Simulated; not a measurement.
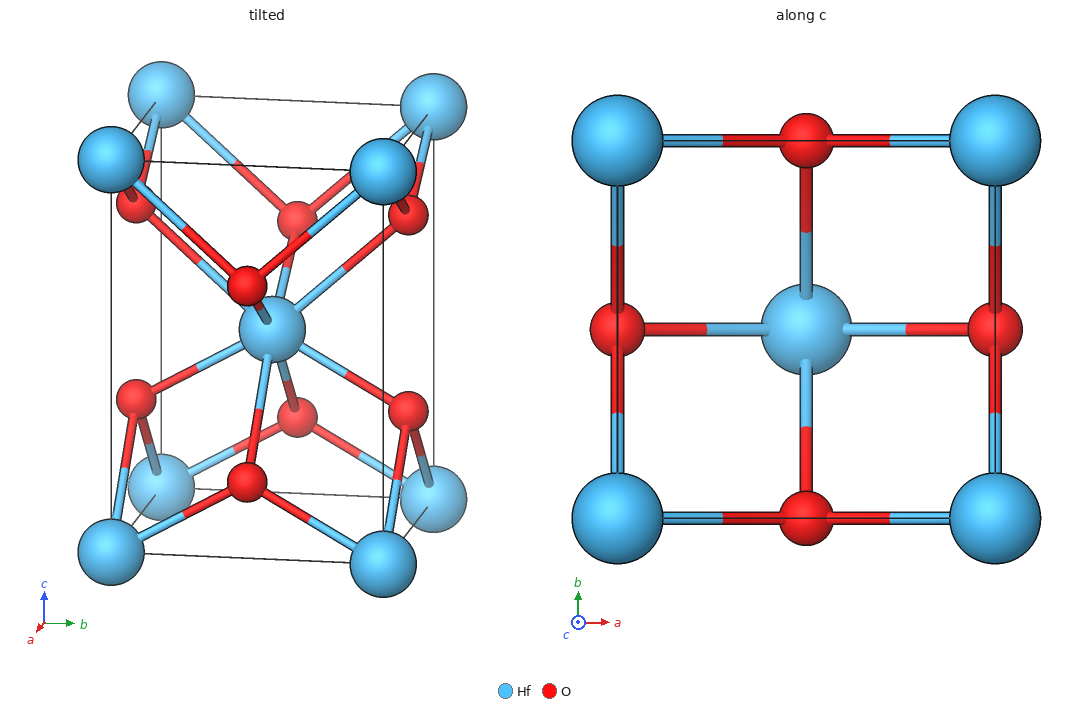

We look at a ball-and-stick model of the crystal slightly off an axis and along the c axis. Thin lines show the conventional unit cell, with boundary atoms drawn in all their periodic places. Cell: a = 3.604 Å, b = 3.604 Å, c = 5.264 Å, α = 90.00°, β = 90.00°, γ = 90.00°.

Give a description of the structure.

Chemical formula HfO$_{2}$. The symmetry is that of P4_2/nmc (No. 137), on a primitive tetragonal lattice. The cell comprises 2 formula units: 2 Hf, 4 O. Hf bonds to eight O in a distorted cubic arrangement at about 2.1 to 2.4 Å. Each O atom is coordinated by four Hf in a distorted tetrahedral arrangement at about 2.1 to 2.4 Å. Some metal-metal contacts may not be counted. The bonds build a three-dimensional framework.

Starting structure: a structure listed in the Materials Project. Earlier steps of the study may have refined or changed the cell and positions. A calculation with the program used it as input.
